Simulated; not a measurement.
# W: a changed input and its effect

System: W (Im-3m, 2 atoms in the cell).
Method of run A: DFT PBE, scalar-relativistic, plane waves, PAW, no spin polarisation.

The structure derives from an entry of the Crystallography Open Database. Text and figures count atoms from 1; the logs count them from 0 in places.

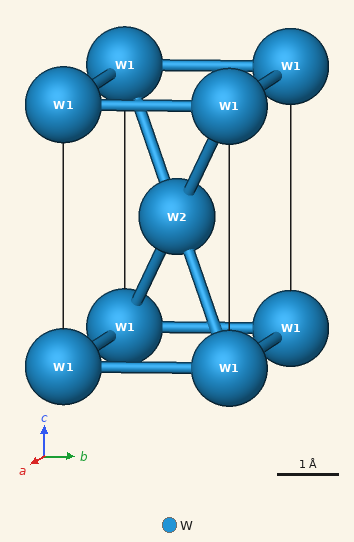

**Figure 1.** The input geometry (ball-and-stick view of the cell of the calculation, seen slightly off an axis; atoms are numbered from 1 in the order of the input). An atom can appear more than once, as a periodic image.

## Input, run A
```yaml
crystal:
  lattice:
    - [-1.5917793224, 1.5917793224, 1.5917793224]
    - [1.5917793224, -1.5917793224, 1.5917793224]
    - [3.1835586449, 3.1835586449, 0.0]
  atoms:
    - { symbol: W, position: [0.0, 0.0, 0.0] }
    - { symbol: W, position: [0.5, 0.5, 0.5] }
basis:
  ecutwfc: 420
kpoints:
  mp_grid: { grid: [22, 22, 14] }
hamiltonian:
  xc: pbe
scf:
  occupations: { method: gaussian, width: 0.15 }
output:
  forces: true
  stress: true
  eigenvalues: true
```

Command:
```bash
dft run input.yaml --threads 2 --pin off --max-ram 5120MiB --backend cpu --events-out ev --progress --plain --runs-dir out
```

Hardware: 2 threads of AMD EPYC (Zen 3), 32 GiB of memory available, shared host.

## Output, shortened to warnings, some set-up lines, iterations and results (run A)
```
Basis set: ecut = 420 eV, 633 PW (Γ), exchange–correlation on 40×40×64 points (8 copies of the dense FFT grid, shifted against one another)
Symmetry: 16 space group operations
k-points: 1064 of 6776
Initial density: superposition of atomic densities (neutral atoms: chi_scale 0, normalization atom), corrected by the library's trained network
[...]
SCF iter   1: F=—  HF=-20769.648912 eV  |F-HF|=—  |Δ(HF+E_count)|=         —  Δρ=1.59e-3  dr2=2.73e-4  ethr=1.77e-3  ⟨swp⟩=5.0  Hψ=78269  notcnv=0
SCF iter   2: F=—  HF=-20769.649735 eV  |F-HF|=—  |Δ(HF+E_count)|=   8.23e-4  Δρ=9.71e-4  dr2=1.17e-4  ethr=9.76e-7  ⟨swp⟩=2.4  Hψ=42786  notcnv=0
SCF iter   3: F=—  HF=-20769.649795 eV  |F-HF|=—  |Δ(HF+E_count)|=   5.95e-5  Δρ=2.89e-4  dr2=1.56e-5  ethr=4.17e-7  ⟨swp⟩=2.0  Hψ=33166  notcnv=0
SCF iter   4: F=—  HF=-20769.649771 eV  |F-HF|=—  |Δ(HF+E_count)|=   2.36e-5  Δρ=1.11e-4  dr2=1.90e-6  ethr=5.55e-8  ⟨swp⟩=3.0  Hψ=34083  notcnv=0
SCF iter   5: F=-20769.649770 eV  HF=-20769.649770 eV  |F-HF|=1.55e-9  |Δ(HF+E_count)|=   6.36e-7  Δρ=4.84e-6  dr2=4.72e-9  ethr=6.77e-9  ⟨swp⟩=2.0  Hψ=31661  notcnv=0
SCF iter   6: F=-20769.649770 eV  HF=-20769.649770 eV  |F-HF|=4.55e-10  |Δ(HF+E_count)|=  3.27e-11  Δρ=2.22e-6  dr2=6.28e-10  ethr=1.68e-11  ⟨swp⟩=1.9  Hψ=61258  notcnv=0
SCF 1 converged in 6 iterations: F = -20769.649770 eV  dr2 = 6.28e-10
SCF converged after 6 iterations
Free energy (F): -20769.649770 eV
Harris-Foulkes:  -20769.649770 eV  (|F-HF|=4.55e-10)
Internal energy: -20769.638681 eV  (E = F + TS)
E sigma→0 (E₀):  -20769.644225 eV
Entropy (-TS):   -0.011090 eV (-5.545 meV/atom)
Fermi energy:    22.183613 eV
--- Per-component energies (eV) ---
  E_band       = -174.910535
  E_kinetic    = 898.995811
  E_local      = -1221.403276  (includes V_loc(G=0)·N_el)
  E_nonlocal   = 0.503494
  E_hartree    = 437.002649
  E_xc         = -533.669057
  E_vxc        = -477.296080  (∫ρ·V_xc dr)
  E_paw        = -17124.766806  (= ΣΔE_a)
  E_vpaw       = -249.714874  (= ΣTr[D̂ρ^β])
  E_aug_tail   = -0.000126  (compensation charges beyond the density's cutoff)
  E_ewald      = -3226.301368
  E_smearing   = -0.011090  (= −TS)
  E_closure    = -0.000000  (closes the sum)
  Σ components = -20769.649770   (vs F -20769.649770, Δ=0.00e0)
--- Forces (eV/Å), atoms counted from 1 ---
  atom   1  W      0.00000000     0.00000000     0.00000000
  atom   2  W     -0.00000000    -0.00000000     0.00000000
  max |Σ_I F_I| component: 6.31e-30 eV/Å
--- Stress (GPa, compression-positive) ---
        0.112727      -0.068342      -0.000000
       -0.068342       0.112727      -0.000000
        0.000000      -0.000000       0.046227
  P = ⅓ Tr σ = 0.0906 GPa (0.906 kbar)
```

The input of run B differs as follows (lines with − go, lines with + come):
```diff
-basis:
-  ecutwfc: 420
-  xc: pbe
+  xc: revpbe
```

What does this change do to the results?

The total energies belong to different methods, so their difference says nothing on which is more stable or more accurate. The pressure goes from 0.09 to 2.75 GPa. The functional changes from PBE to revPBE. The number of SCF iterations is the same.

## Output, shortened to warnings, some set-up lines, iterations and results (run B)
```
Basis set: ecut = 420 eV, 633 PW (Γ), exchange–correlation on 40×40×64 points (8 copies of the dense FFT grid, shifted against one another)
Symmetry: 16 space group operations
k-points: 1064 of 6776
Initial density: superposition of atomic densities (neutral atoms: chi_scale 0, normalization atom), corrected by the library's trained network
[...]
SCF iter   1: F=—  HF=-20787.772226 eV  |F-HF|=—  |Δ(HF+E_count)|=         —  Δρ=2.07e-3  dr2=4.77e-4  ethr=1.77e-3  ⟨swp⟩=5.0  Hψ=78199  notcnv=0
SCF iter   2: F=—  HF=-20787.772994 eV  |F-HF|=—  |Δ(HF+E_count)|=   7.68e-4  Δρ=1.24e-3  dr2=1.85e-4  ethr=1.70e-6  ⟨swp⟩=2.4  Hψ=41838  notcnv=0
SCF iter   3: F=—  HF=-20787.773029 eV  |F-HF|=—  |Δ(HF+E_count)|=   3.52e-5  Δρ=2.44e-4  dr2=1.08e-5  ethr=6.61e-7  ⟨swp⟩=2.0  Hψ=32254  notcnv=0
SCF iter   4: F=—  HF=-20787.773005 eV  |F-HF|=—  |Δ(HF+E_count)|=   2.46e-5  Δρ=6.04e-5  dr2=3.52e-7  ethr=3.87e-8  ⟨swp⟩=2.0  Hψ=31201  notcnv=0
SCF iter   5: F=-20787.773005 eV  HF=-20787.773005 eV  |F-HF|=8.85e-9  |Δ(HF+E_count)|=   3.36e-8  Δρ=9.18e-6  dr2=1.61e-8  ethr=1.26e-9  ⟨swp⟩=2.0  Hψ=33377  notcnv=0
SCF iter   6: F=-20787.773005 eV  HF=-20787.773005 eV  |F-HF|=1.38e-10  |Δ(HF+E_count)|=   4.29e-9  Δρ=1.04e-6  dr2=2.07e-10  ethr=5.76e-11  ⟨swp⟩=2.1  Hψ=64446  notcnv=0
SCF 1 converged in 6 iterations: F = -20787.773005 eV  dr2 = 2.07e-10
SCF converged after 6 iterations
Free energy (F): -20787.773005 eV
Harris-Foulkes:  -20787.773005 eV  (|F-HF|=1.38e-10)
Internal energy: -20787.762081 eV  (E = F + TS)
E sigma→0 (E₀):  -20787.767543 eV
Entropy (-TS):   -0.010923 eV (-5.462 meV/atom)
Fermi energy:    22.244995 eV
--- Per-component energies (eV) ---
  E_band       = -173.472157
  E_kinetic    = 899.132182
  E_local      = -1220.277797  (includes V_loc(G=0)·N_el)
  E_nonlocal   = -0.675505
  E_hartree    = 437.021672
  E_xc         = -534.168007
  E_vxc        = -477.148244  (∫ρ·V_xc dr)
  E_paw        = -17142.468125  (= ΣΔE_a)
  E_vpaw       = -248.546489  (= ΣTr[D̂ρ^β])
  E_aug_tail   = -0.000127  (compensation charges beyond the density's cutoff)
  E_ewald      = -3226.301368
  E_core_change = -0.025006  (= ΣΔE_core)
  E_smearing   = -0.010923  (= −TS)
  E_closure    = -0.000000  (closes the sum)
  Σ components = -20787.773005   (vs F -20787.773005, Δ=0.00e0)
--- Forces (eV/Å), atoms counted from 1 ---
  atom   1  W      0.00000000     0.00000000     0.00000000
  atom   2  W      0.00000000     0.00000000     0.00000000
  max |Σ_I F_I| component: 3.80e-30 eV/Å
--- Stress (GPa, compression-positive) ---
        2.768320      -0.071047       0.000000
       -0.071047       2.768320       0.000000
        0.000000      -0.000000       2.707484
  P = ⅓ Tr σ = 2.7480 GPa (27.480 kbar)
```

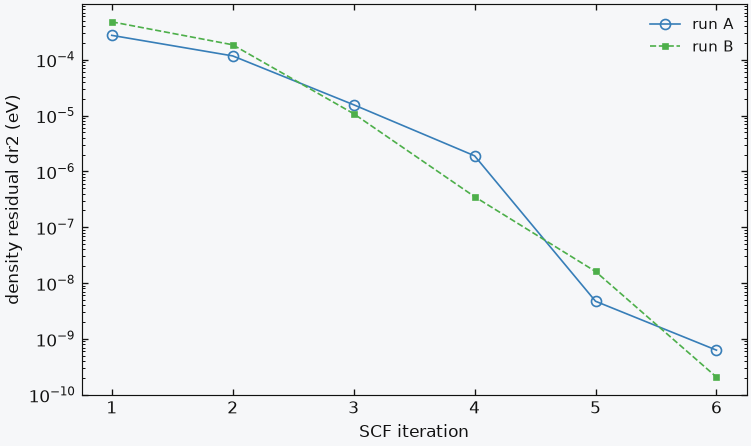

**Figure 2.** Convergence of the two runs: density residual dr2 against the SCF iteration. Run A takes 6 iterations in all, and run B takes 6.

## The two runs side by side

| quantity | run A | run B |
| --- | --- | --- |
| outcome | converged | converged |
| free energy per atom (eV) | −10384.8249 | −10393.8865 |
| energy per atom, smearing taken to zero (eV) | −10384.8221 | −10393.8838 |
| gap on the mesh (eV) | 0.00 | 0.00 |
| pressure (GPa) | 0.09 | 2.75 |
| largest force (eV/Å) | 0.000 | 0.000 |
| SCF iterations | 6 | 6 |
| irreducible k-points | 1064 | 1064 |
| plane waves at Γ | 633 | 633 |
| wall time (shared host) | 9.5 s | 12 s |

For both runs: Spin–orbit coupling is left out, which matters for W.
